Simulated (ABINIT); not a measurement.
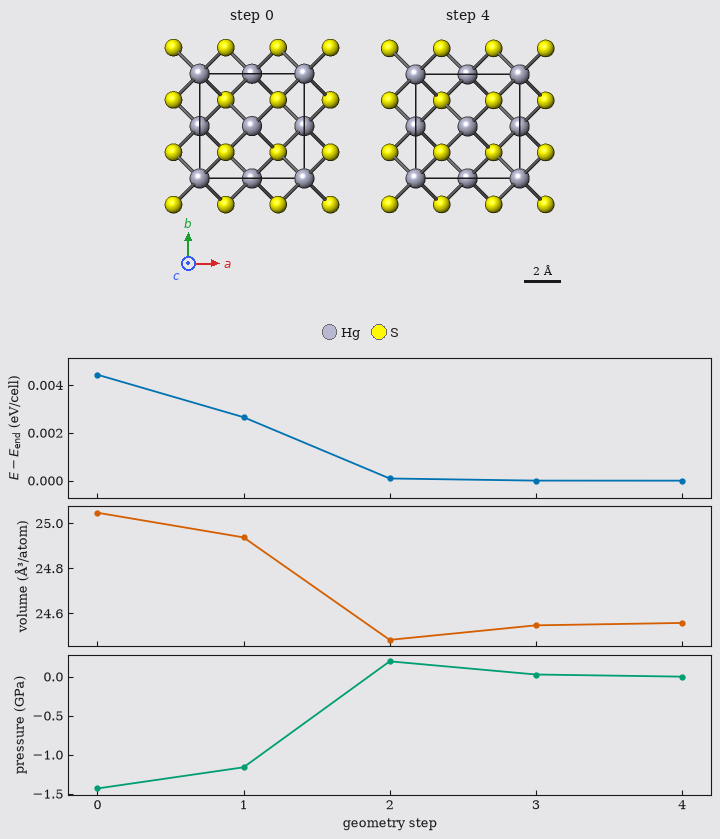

First and last geometry of a relaxation of solid HgS (set up in F-43m), with the history of the run. Style: ball-and-stick. Shown: the conventional cell (4 times the calculation's cell), along the c axis. Lengths and directions refer to the drawn axes.

The run lets cell and atoms move.

Theory: Kohn-Sham DFT of a periodic cell, LDA, PseudoDojo NC SR LDA v0.4.1 standard (ABINIT).

Input
```
pp_dirpath "./"
pseudos "Hg.upf, S.upf"

acell 3*1.0 Angstrom
rprim
     0.0000000000     2.9258500000     2.9258500000
     2.9258500000     0.0000000000     2.9258500000
     2.9258500000     2.9258500000     0.0000000000
ntypat 2
znucl 80 16
natom 2
typat 1 2
chkprim 0
chksymtnons 0
tolsym 1.0e-6
xred
            0.0            0.0            0.0
            3/4            3/4            3/4

ecut 26.0
ecutsm 0.5

kptopt 1
ngkpt 6 6 6
nshiftk 1
shiftk 0.0 0.0 0.0

ixc 7

nband 17
occopt 3
tsmear 0.00183747

nstep 80
tolvrs 1.0e-12

iomode 3
prteig 0
prtebands 0
prtwf 0
prtden 0

ionmov 22
optcell 2
ntime 50
tolmxf 2.0e-5
dilatmx 1.08
```

Launched with:
```bash
abinit run.abi > log 2>&1
```

Q: Read the history and describe the run.

A: It converged. The energy falls by 4.4 meV per cell of the calculation in 4 geometry steps. All forces vanish by symmetry, so only the cell relaxes. The pressure goes from −1.43 to 0.00 GPa. The atoms keep their places relative to the cell (all moves are under 0.005 Å). The volume changes by −2.0 %, with a = b = c 5.852 → 5.813 Å (−0.7 %). Some distances before and after: Hg–S 2.534 → 2.517 Å. The space group stays F-43m (No. 216).

The LDA cell relaxation behind this (2 atoms in its input) needed 98 s of wall time on one thread of Arm Neoverse V2. The host was shared with other jobs.
